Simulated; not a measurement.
# Zn$_{8}$Se$_{7}$ (charge +2): nudged elastic band (part 2 of 2)

Zn$_{8}$Se$_{7}$ (defect cell, 15 atoms in the cell, total charge +2); DFT PBEsol, scalar-relativistic, plane waves, PAW, no spin polarisation; cutoff 420 eV, 4×4×4 k-mesh, Gaussian smearing of 0.05 eV. The structure derives from an entry of the Crystallography Open Database. The run did not end well. It belongs to a series of runs on one base structure; here: band between the two ends.

Geometry of the input (Å; fractional positions):
```
5.6332  0.0000  5.6332
5.6332  5.6332  0.0000
0.0000  5.6332  5.6332
Zn 0.5227  0.5227  -0.0681
Zn 0.5114  -0.0038  -0.0038
Zn -0.0038  0.5114  -0.0038
Zn -0.0038  -0.0038  -0.0038
Zn 0.5227  0.5227  0.5227
Zn 0.5227  -0.0681  0.5227
Zn -0.0681  0.5227  0.5227
Zn -0.0038  -0.0038  0.5114
Se 0.3688  0.8812  0.3688
Se 0.8812  0.3688  0.3688
Se 0.8812  0.8812  0.3688
Se 0.3688  0.3688  0.8812
Se 0.3688  0.8812  0.8812
Se 0.8812  0.3688  0.8812
Se 0.8750  0.8750  0.8750
```

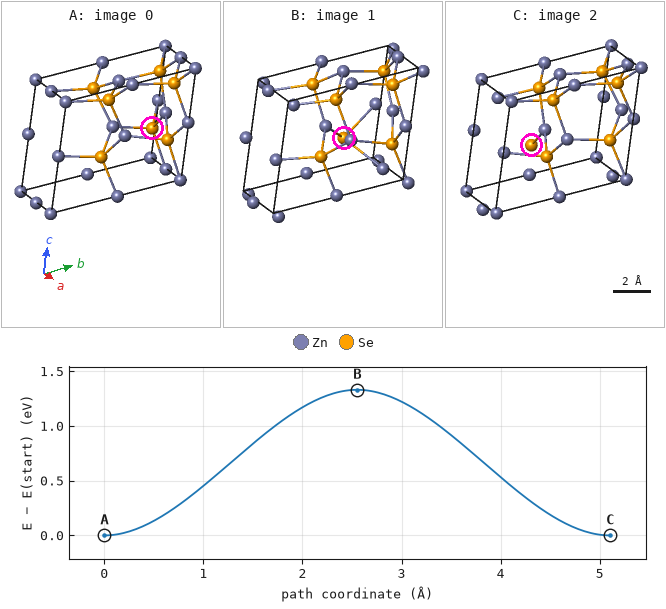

Images of the last band (counted from 0; ball-and-stick, reduced simulation cell, seen slightly off an axis), with the moving atom and its periodic copies ringed, above the energy along the path; the line is a cubic interpolation that uses the forces. The highest image is number 1, 1.331 eV above the start and 1.331 eV above the end (the climbing image); start and end have the same energy. The path is 5.10 Å long, and Se9 moves most (3.98 Å). The band had not converged after 10 iterations.

```
Step failed. What follows is not a result of the run: it is the report of the last solve that finished, which converged after 7 SCF iterations.
Free energy (F): -64236.655636 eV
Harris-Foulkes:  -64236.655636 eV  (|F-HF|=6.45e-8)
Internal energy: -64236.655636 eV  (E = F + TS)
E sigma→0 (E₀):  -64236.655636 eV
Fermi energy:    6.108201 eV
--- Per-component energies (eV) ---
  E_band       = -2832.289870
  E_kinetic    = 1854.330488
  E_local      = -34241.554275  (includes V_loc(G=0)·N_el)
  E_nonlocal   = 777.091553
  E_hartree    = 15755.082150
  E_xc         = -1784.607857
  E_vxc        = -1075.239718  (∫ρ·V_xc dr)
  E_paw        = -27408.767354  (= ΣΔE_a)
  E_vpaw       = -1657.060268  (= ΣTr[D̂ρ^β])
  E_aug_tail   = -0.006806  (compensation charges beyond the density's cutoff)
  E_ewald      = -19201.661528
  E_core_change = 13.437992  (= ΣΔE_core)
  E_smearing   = -0.000000  (= −TS)
  E_closure    = 0.000000  (closes the sum)
  E_deformation_potential = 23.547881  (in the stress; not in F)
  Σ components = -64236.655636   (vs F -64236.655636, Δ=0.00e0)
--- Forces (eV/Å), atoms counted from 1 ---
  atom   1  Zn     0.00938223     0.01331128     0.00395921
  atom   2  Zn    -0.01331241    -0.00938323     0.00395840
  atom   3  Zn     0.00000036     0.00000035     0.02126684
  atom   4  Zn    -0.00000018    -0.00000027    -0.02330363
  atom   5  Zn    -0.00000096    -0.00000094     0.01087000
  atom   6  Zn     0.00000029     0.00000010    -0.01336263
  atom   7  Zn     0.01331130     0.00938220     0.00395923
  atom   8  Zn    -0.00938319    -0.01331245     0.00395846
  atom   9  Se     0.00000185     0.00000185    -0.01692431
  atom  10  Se     0.00592579    -0.00592499    -0.01000691
  atom  11  Se    -0.00224009     0.00224033     0.01204108
  atom  12  Se    -0.00592500     0.00592567    -0.01000678
  atom  13  Se     0.00224029    -0.00223996     0.01204112
  atom  14  Se    -0.00697517    -0.00697510     0.00083893
  atom  15  Se     0.00697507     0.00697515     0.00083960
  max |Σ_I F_I| component: 1.29e-4 eV/Å
--- Band table (eV; the first three rows and the last of 36) ---
  k-point 0: bands = ["-41.2011", "-41.2004", "-41.1855", "-41.1852", "-41.1711", "-41.1710", "-41.1337", "-41.1337", "-41.1311", "-41.1311", "-40.8907", "-40.8904", "-40.8851", "-40.8851", "-40.8801", "-40.8795", "-40.8739", "-40.8737", "-40.8634", "-40.8634", "-40.8616", "-40.8597", "-40.8597", "-40.8590", "-40.8565", "-40.8563", "-40.8546", "-40.8543", "-40.8501", "-40.8497", "-40.8488", "-40.8486", "-40.8431", "-40.8354", "-40.8321", "-7.3305", "-6.6564", "-6.6411", "-6.2865", "-6.2376", "-6.1217", "-5.9419", "-1.2100", "-0.9523", "-0.9040", "-0.7835", "-0.7796", "-0.5361", "-0.4341", "-0.4299", "-0.4257", "-0.3983", "-0.3761", "-0.3703", "-0.3493", "-0.3303", "-0.3171", "-0.3025", "-0.2794", "-0.2587", "-0.2480", "-0.2476", "-0.2118", "-0.1555", "-0.1477", "-0.1418", "-0.1397", "-0.1332", "-0.1112", "-0.1104", "-0.1079", "-0.0995", "-0.0892", "-0.0841", "-0.0820", "-0.0634", "-0.0286", "0.1233", "0.1658", "0.1669", "0.1775", "0.1867", "0.7068", "1.0768", "1.1862", "1.1962", "1.6922", "1.8154", "2.4034", "3.5255", "3.6716", "4.0492", "4.2331", "4.4189", "4.4462", "4.6598", "4.8438", "4.8677", "5.1294", "5.2028", "5.6967", "5.7193", "5.8367", "6.3797", "8.0020", "8.5680", "8.6783", "8.7578", "8.8689", "9.2018", "9.4418", "9.4933", "9.9962", "10.0915", "10.9312", "11.3540", "11.6702", "12.1298", "12.2676", "12.3717", "12.4251", "12.4426", "12.6376", "12.9969"]
  k-point 1: bands = ["-41.2010", "-41.2005", "-41.1855", "-41.1852", "-41.1711", "-41.1710", "-41.1337", "-41.1337", "-41.1311", "-41.1311", "-40.8907", "-40.8904", "-40.8851", "-40.8851", "-40.8801", "-40.8795", "-40.8739", "-40.8737", "-40.8634", "-40.8634", "-40.8616", "-40.8597", "-40.8597", "-40.8590", "-40.8565", "-40.8563", "-40.8546", "-40.8543", "-40.8501", "-40.8497", "-40.8488", "-40.8486", "-40.8431", "-40.8354", "-40.8321", "-7.2418", "-6.7502", "-6.6213", "-6.3130", "-6.2391", "-6.1625", "-5.9322", "-1.1687", "-0.9714", "-0.9019", "-0.7805", "-0.7777", "-0.5271", "-0.4529", "-0.4348", "-0.4180", "-0.3913", "-0.3865", "-0.3757", "-0.3484", "-0.3412", "-0.3176", "-0.2938", "-0.2862", "-0.2715", "-0.2530", "-0.2278", "-0.2099", "-0.1788", "-0.1568", "-0.1549", "-0.1470", "-0.1425", "-0.1379", "-0.1202", "-0.1061", "-0.1050", "-0.0943", "-0.0913", "-0.0800", "-0.0623", "-0.0059", "0.0885", "0.1483", "0.1507", "0.1744", "0.1863", "0.9613", "1.2616", "1.2810", "1.5716", "1.7790", "1.7930", "2.5509", "3.2447", "3.7324", "3.8059", "4.1075", "4.1381", "4.3056", "4.3388", "4.7027", "4.7324", "4.8867", "5.0843", "5.1647", "5.6245", "5.6338", "7.3678", "8.2669", "8.3181", "8.9919", "9.1424", "9.1686", "9.3134", "9.6650", "9.9817", "10.0710", "10.5691", "10.8014", "11.4027", "11.4195", "11.8986", "11.9337", "12.2671", "12.3996", "12.4952", "12.8553", "13.0492"]
  k-point 2: bands = ["-41.2008", "-41.2007", "-41.1855", "-41.1852", "-41.1711", "-41.1710", "-41.1337", "-41.1337", "-41.1311", "-41.1311", "-40.8906", "-40.8904", "-40.8851", "-40.8851", "-40.8801", "-40.8795", "-40.8739", "-40.8737", "-40.8634", "-40.8634", "-40.8616", "-40.8597", "-40.8597", "-40.8590", "-40.8565", "-40.8563", "-40.8546", "-40.8543", "-40.8501", "-40.8497", "-40.8488", "-40.8486", "-40.8431", "-40.8354", "-40.8321", "-7.0702", "-6.9307", "-6.5963", "-6.3479", "-6.2405", "-6.1921", "-5.9262", "-1.1184", "-0.9998", "-0.8995", "-0.7780", "-0.7759", "-0.5161", "-0.4759", "-0.4393", "-0.4238", "-0.3996", "-0.3790", "-0.3639", "-0.3574", "-0.3454", "-0.3119", "-0.3078", "-0.2810", "-0.2657", "-0.2548", "-0.2123", "-0.2121", "-0.1974", "-0.1686", "-0.1611", "-0.1598", "-0.1542", "-0.1516", "-0.1245", "-0.1117", "-0.1095", "-0.1013", "-0.0948", "-0.0795", "-0.0537", "-0.0073", "0.0829", "0.1293", "0.1522", "0.1743", "0.1899", "1.2149", "1.2855", "1.5113", "1.8370", "1.8796", "2.2725", "2.6654", "2.9477", "3.3218", "3.4862", "3.5703", "3.7815", "4.3133", "4.3387", "4.4680", "4.6975", "4.8011", "5.0520", "5.2005", "5.4723", "5.5666", "7.7449", "7.9491", "8.3524", "9.0953", "9.4186", "9.4266", "9.6469", "10.1334", "10.2617", "10.5079", "10.7952", "11.0083", "11.5212", "11.7789", "11.9270", "11.9584", "12.4051", "12.4423", "12.5079", "12.7096", "13.0463"]
  k-point 35: bands = ["-41.2011", "-41.2004", "-41.1855", "-41.1852", "-41.1711", "-41.1710", "-41.1337", "-41.1337", "-41.1311", "-41.1311", "-40.8907", "-40.8904", "-40.8851", "-40.8851", "-40.8800", "-40.8796", "-40.8739", "-40.8737", "-40.8634", "-40.8634", "-40.8616", "-40.8597", "-40.8597", "-40.8590", "-40.8565", "-40.8563", "-40.8546", "-40.8544", "-40.8501", "-40.8497", "-40.8488", "-40.8486", "-40.8431", "-40.8354", "-40.8321", "-7.1822", "-6.7067", "-6.6388", "-6.4510", "-6.2140", "-6.1515", "-5.9552", "-1.2134", "-0.9515", "-0.8968", "-0.7779", "-0.7761", "-0.4758", "-0.4584", "-0.4334", "-0.4211", "-0.4039", "-0.3943", "-0.3777", "-0.3655", "-0.3635", "-0.3272", "-0.2866", "-0.2669", "-0.2585", "-0.2496", "-0.2260", "-0.2087", "-0.2052", "-0.1938", "-0.1926", "-0.1587", "-0.1578", "-0.1314", "-0.1249", "-0.1176", "-0.1102", "-0.1084", "-0.1003", "-0.0800", "-0.0403", "-0.0201", "0.0766", "0.1416", "0.1487", "0.1770", "0.1805", "1.0525", "1.4092", "1.5464", "1.5829", "2.3319", "2.4907", "2.7881", "2.9652", "3.2810", "3.4541", "3.6563", "3.6757", "3.9792", "4.1044", "4.6118", "4.6652", "4.7634", "5.0940", "5.1350", "5.3918", "5.5939", "7.7960", "8.2408", "8.6436", "9.0303", "9.1721", "9.2058", "9.7681", "9.9438", "10.0115", "10.3377", "10.8815", "11.0234", "11.6607", "11.9495", "12.0332", "12.2034", "12.3136", "12.5508", "12.7440", "12.8680", "12.9773"]
End of that report.
this run last wrote the band of iteration 10 to [file]
Error: NEB band stopped at iteration 10: every band force meets `neb.f_tol`, and the climbing image, 1.33 eV above the higher end point, is dissociated in a way that neither end point is, and its saddle order is undetermined (no order was read). Sites 5 and 8 (counted from 0) are 1.9 times as far apart as at the end point where they are nearer, so the climb may have torn a bond. Start a new band with more images (`neb.images`) or from another path (`neb.initial_path`). A path that does dissociate there converges only with that order determined (see `neb.climbing`), or under `neb.climbing: false`, which gives no saddle point. If the run saves its iterations (`checkpoint.write`), a resume makes this one's close again, and those of its solves that it does not hold; the last `neb_iteration` event holds every image's energy and geometry and what the close read of one, if anything (`data.images[]`: `lagrangian_ev`, `positions_ang`; `data.climbing_image`, where one climbs; `data.climbing_image_order`)
this run wrote the band of iteration 10 to [file] as well, whether or not its events were kept: a new run's `neb.initial_path` can list its `images[].positions_ang`
a run's events are kept only if it was started with --events-out <file>, and are in that file
```

### The last band as extended XYZ (Å, eV, eV/Å)
```
15
Lattice="5.6332 0.0000 5.6332 5.6332 5.6332 0.0000 0.0000 5.6332 5.6332" Properties=species:S:1:pos:R:3:forces:R:3 image=0 energy=-64237.98677
Zn    5.8889    2.5609    2.5609    0.0000   0.0000   0.0000
Zn    2.8596   -0.0430    2.8596   -0.0015   0.0015  -0.0015
Zn    2.8596    2.8596   -0.0430   -0.0015  -0.0015   0.0015
Zn   -0.0430   -0.0430   -0.0430    0.0015   0.0015   0.0015
Zn    5.8889    5.8889    5.8889    0.0000   0.0000   0.0000
Zn    2.5609    2.5609    5.8889    0.0000   0.0000   0.0000
Zn    2.5609    5.8889    2.5609    0.0000   0.0000   0.0000
Zn   -0.0430    2.8596    2.8596    0.0015  -0.0015  -0.0015
Se    7.0415    7.0415    4.1555    0.0000   0.0000   0.0006
Se    7.0415    4.1555    7.0415    0.0000   0.0006   0.0000
Se    9.9275    7.0415    7.0415   -0.0006   0.0000   0.0000
Se    4.1555    7.0415    7.0415    0.0006   0.0000   0.0000
Se    7.0415    9.9275    7.0415    0.0000  -0.0006   0.0000
Se    7.0415    7.0415    9.9275    0.0000   0.0000  -0.0006
Se    9.8581    9.8581    9.8581    0.0000   0.0000   0.0000
15
Lattice="5.6332 0.0000 5.6332 5.6332 5.6332 0.0000 0.0000 5.6332 5.6332" Properties=species:S:1:pos:R:3:forces:R:3 image=1 energy=-64236.65564
Zn    5.8120    3.0795    2.7996    0.0094   0.0133   0.0040
Zn    2.5537   -0.1788    2.7996   -0.0133  -0.0094   0.0040
Zn    2.8166    2.8166    0.2108    0.0000   0.0000   0.0213
Zn    0.0000    0.0000   -0.6909    0.0000   0.0000  -0.0233
Zn    5.6332    5.6332    6.3103    0.0000   0.0000   0.0109
Zn    2.8166    2.8166    5.9953    0.0000   0.0000  -0.0134
Zn    3.0795    5.8120    2.7996    0.0133   0.0094   0.0040
Zn   -0.1788    2.5537    2.7996   -0.0094  -0.0133   0.0040
Se    5.6332    5.6332    3.9048    0.0000   0.0000  -0.0169
Se    7.1562    4.1102    7.4647    0.0059  -0.0059  -0.0100
Se    9.9774    6.9222    6.6319   -0.0022   0.0022   0.0120
Se    4.1102    7.1562    7.4647   -0.0059   0.0059  -0.0100
Se    6.9222    9.9774    6.6319    0.0022  -0.0022   0.0120
Se    7.2121    7.2121    9.7590   -0.0070  -0.0070   0.0008
Se    9.6875    9.6875    9.7590    0.0070   0.0070   0.0008
15
Lattice="5.6332 0.0000 5.6332 5.6332 5.6332 0.0000 0.0000 5.6332 5.6332" Properties=species:S:1:pos:R:3:forces:R:3 image=2 energy=-64237.98677
Zn    5.6762    2.7736    2.8596   -0.0015   0.0015  -0.0015
Zn    3.0723   -0.2557    2.5609    0.0000   0.0000   0.0000
Zn    2.7736    2.7736   -0.0430    0.0015   0.0015   0.0015
Zn    0.0430    0.0430   -0.0430   -0.0015  -0.0015   0.0015
Zn    5.3775    5.3775    5.8889    0.0000   0.0000   0.0000
Zn    3.0723    3.0723    5.8889    0.0000   0.0000   0.0000
Zn    2.7736    5.6762    2.8596    0.0015  -0.0015  -0.0015
Zn   -0.2557    3.0723    2.5609    0.0000   0.0000   0.0000
Se    4.2249    4.2249    4.1555    0.0000   0.0000   0.0006
Se    7.1109    4.2249    7.0415   -0.0006   0.0000   0.0000
Se    9.8581    6.9721    7.0415    0.0000   0.0006   0.0000
Se    4.2249    7.1109    7.0415    0.0000  -0.0006   0.0000
Se    6.9721    9.8581    7.0415    0.0006   0.0000   0.0000
Se    7.0415    7.0415    9.8581    0.0000   0.0000   0.0000
Se    9.8581    9.8581    9.9275    0.0000   0.0000  -0.0006
```

### Outcome

```tsv
quantity	value
outcome	not converged
highest image above the start (band not converged)	1.331 eV
highest image above the end	1.331 eV
hardware	4 threads of Intel Xeon (Sapphire Rapids), 16 GiB of memory available, shared host
wall time	7.9 min (CPU time 31 min)
peak memory	2.8 GiB
```

### Diagnosis

The run did not converge: “NEB band stopped at iteration 10: every band force meets `neb.f_tol`, and the climbing image, 1.33 eV above the higher end point, is dissociated in a way that neither end point is, and its saddle order is undetermined (no order was read). Sites 5 and 8 (counted from 0) are 1.9 times as far apart as at the end point where they are nearer, so the climb may have torn a bond …” Its last values aren't those of a finished run.
